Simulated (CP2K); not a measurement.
**AgI: 6 runs along one coordinate**

System: AgI (F-43m, 2 atoms in the cell).
Method: Kohn-Sham DFT of a periodic cell, PBEsol, GTH-PBE with UZH-TZVP basis, no spin polarisation (CP2K 2026.2).

The 6 runs differ only in the geometry, by an even scaling of the cell at fixed fractional positions. The structure derives from an entry of the Crystallography Open Database.

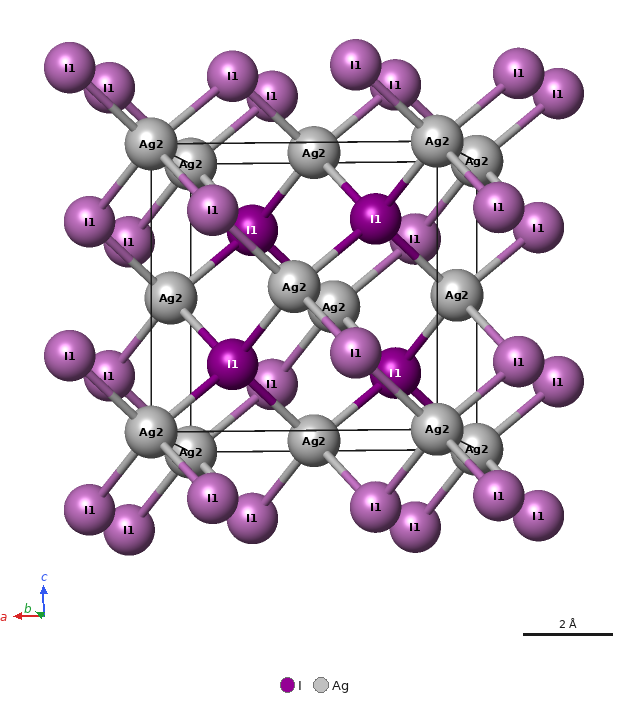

Figure 1. The structure of run 4 (ball-and-stick view of the cell 4 times as large as that of the calculation, set on its symmetry axes, seen at an oblique angle; neighbours outside the cell are drawn fainter; atoms are numbered from 1 in the order of the input). An atom can appear more than once, as a periodic image.

**Input of run 4**
```
&GLOBAL
  PROJECT agi_eos
  RUN_TYPE ENERGY_FORCE
  PRINT_LEVEL LOW
&END GLOBAL
&FORCE_EVAL
  METHOD QS
  STRESS_TENSOR ANALYTICAL
  &DFT
    BASIS_SET_FILE_NAME BASIS_MOLOPT_UZH
    POTENTIAL_FILE_NAME POTENTIAL_UZH
    WFN_RESTART_FILE_NAME previous-RESTART.kp
    &MGRID
      CUTOFF 450
      REL_CUTOFF 60
      NGRIDS 5
    &END MGRID
    &QS
      METHOD GPW
      EPS_DEFAULT 1.0E-9
    &END QS
    &KPOINTS
      SCHEME MONKHORST-PACK 7 7 7
      GAMMA_CENTERED T
      SYMMETRY T
      SYMMETRY_BACKEND SPGLIB
    &END KPOINTS
    &SCF
      SCF_GUESS RESTART
      EPS_SCF 1.0E-6
      MAX_SCF 100
      ADDED_MOS 13
      CHOLESKY OFF
      EPS_EIGVAL 1.0E-7
      &DIAGONALIZATION ON
        ALGORITHM STANDARD
      &END DIAGONALIZATION
      &MIXING ON
        METHOD BROYDEN_MIXING
        ALPHA 0.4
        BETA 1.5
        NBUFFER 8
      &END MIXING
      &SMEAR ON
        METHOD FERMI_DIRAC
        ELECTRONIC_TEMPERATURE [K] 1160.452
      &END SMEAR
    &END SCF
    &XC
      &XC_FUNCTIONAL
        &GGA_X_PBE_SOL
        &END GGA_X_PBE_SOL
        &GGA_C_PBE_SOL
        &END GGA_C_PBE_SOL
      &END XC_FUNCTIONAL
    &END XC
    &PRINT
      &KPOINTS ON
      &END KPOINTS
      &MULLIKEN ON
      &END MULLIKEN
      &MO ON
        ENERGIES T
        OCCUPATION_NUMBERS T
        &EACH
          QS_SCF 0
        &END EACH
        ADD_LAST NUMERIC
      &END MO
    &END PRINT
  &END DFT
  &SUBSYS
    &CELL
      A 4.6074150131 0.0000000000 0.0000000000
      B 2.3037075065 3.9901384471 0.0000000000
      C 2.3037075065 1.3300461490 3.7619386051
      PERIODIC XYZ
    &END CELL
    &COORD
      I   6.9111225196 3.9901384471 2.8214539538
      Ag  0.0000000000 0.0000000000 0.0000000000
    &END COORD
    &KIND I
      BASIS_SET TZVP-MOLOPT-PBE-GTH-q7
      POTENTIAL GTH-PBE-q7
    &END KIND
    &KIND Ag
      BASIS_SET TZVP-MOLOPT-PBE-GTH-q11
      POTENTIAL GTH-PBE-q11
    &END KIND
    &PRINT
      &ATOMIC_COORDINATES ON
      &END ATOMIC_COORDINATES
      &CELL ON
      &END CELL
    &END PRINT
  &END SUBSYS
  &PRINT
    &FORCES ON
    &END FORCES
    &STRESS_TENSOR ON
    &END STRESS_TENSOR
  &END PRINT
&END FORCE_EVAL
```

Command:
```bash
OMP_NUM_THREADS=1 cp2k.psmp -i agi_eos.inp -o agi_eos.out
```

Run 5 differs from it as follows:
```diff
-      A 4.6074150131 0.0000000000 0.0000000000
-      B 2.3037075065 3.9901384471 0.0000000000
-      C 2.3037075065 1.3300461490 3.7619386051
+      A 4.6373341307 0.0000000000 0.0000000000
+      B 2.3186670654 4.0160491631 0.0000000000
+      C 2.3186670654 1.3386830544 3.7863674624
-      I   6.9111225196 3.9901384471 2.8214539538
+      I   6.9560011961 4.0160491631 2.8397755968
```

**Results, with one run withheld**

| run | volume per atom (Å³) | free energy per atom, from the lowest run given (meV) | pressure (GPa) | gap on the mesh (eV) |
| --- | --- | --- | --- | --- |
| 1 | 31.868 | 25.80 | 3.34 | 1.13 |
| 2 | 32.546 | 13.82 | 2.34 | 1.13 |
| 3 | 33.224 | 5.83 | 1.45 | 1.13 |
| 4 | 34.580 | 0.00 | −0.01 | 1.13 |
| 5 | 35.258 | ? | ? | ? |
| 6 | 35.936 | 5.16 | −1.16 | 1.14 |

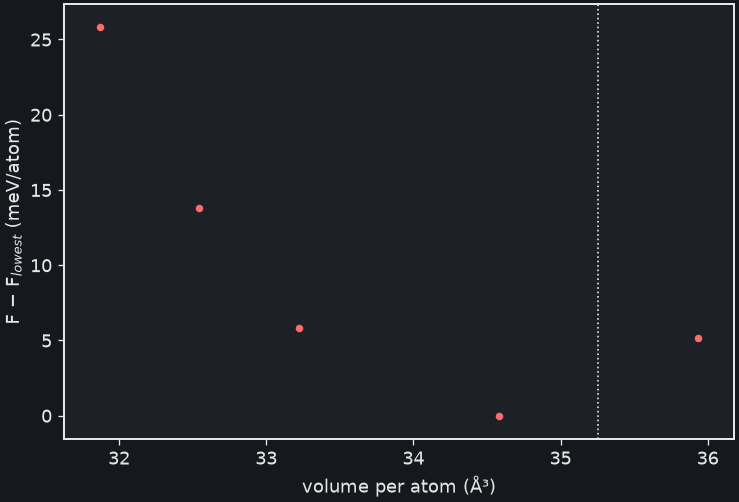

Figure 2. Free energy per atom of the runs given; the dotted line marks run 5.

Fit the runs given and predict run 5.

A cubic polynomial in V^(−2/3) (the Birch–Murnaghan form), fitted to the 5 runs given, misses them by under 0.01 meV per atom. With x = V^(−2/3) − 0.09608 Å⁻², it reads F = 3.0886 + 3385.9 x + 9.4014e+05 x² + 6.8222e+06 x³ (meV per atom). At run 5 it gives 1.37 meV per atom, and the run itself gives 1.37. The slope of the fit gives a pressure −dF/dV of −0.62 GPa there, and the run prints −0.62 GPa. The fit has its minimum at 34.564 Å³ per atom, where V d²F/dV² gives 33 GPa: the bulk modulus at this level, since symmetry fixes the shape and the positions.

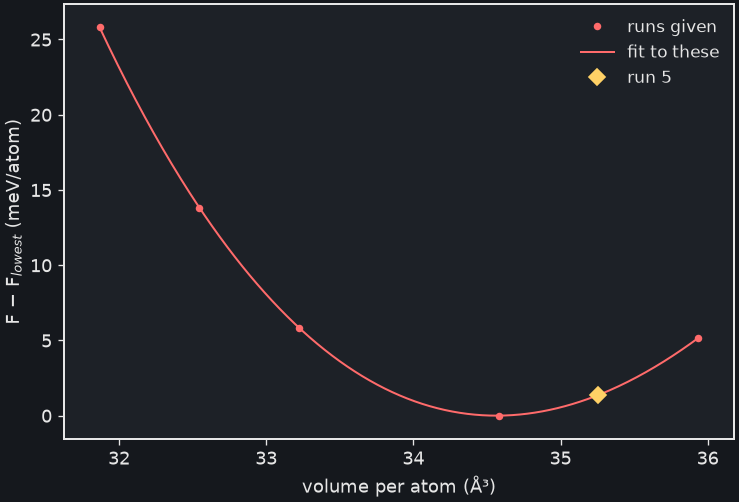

Figure 3. The fit and the withheld run.

**Some lines of the output (run 5)**
```
[...]
 CELL| Volume [angstrom^3]:                                            70.516406
 CELL_REF| Volume [angstrom^3]:                                        70.516406
                        Smear method:                                FERMI_DIRAC
  Step     Update method      Time    Convergence         Total energy    Change
  Fermi energy:                                                 0.10399216795941
  Total energy:                                               -48.51148024388011
  Total energy (extrapolated to T->0):                        -48.51147860145934
 MO| E(Fermi):            0.103992 a.u.          2.829771 eV
```

Cost: 6 timed runs behind this (PBEsol single point; inputs of 2 atoms) took 18 to 21 s of wall time each (median 20 s), on one thread of Intel Xeon 6975P-C (Granite Rapids). The hosts were shared with other jobs.
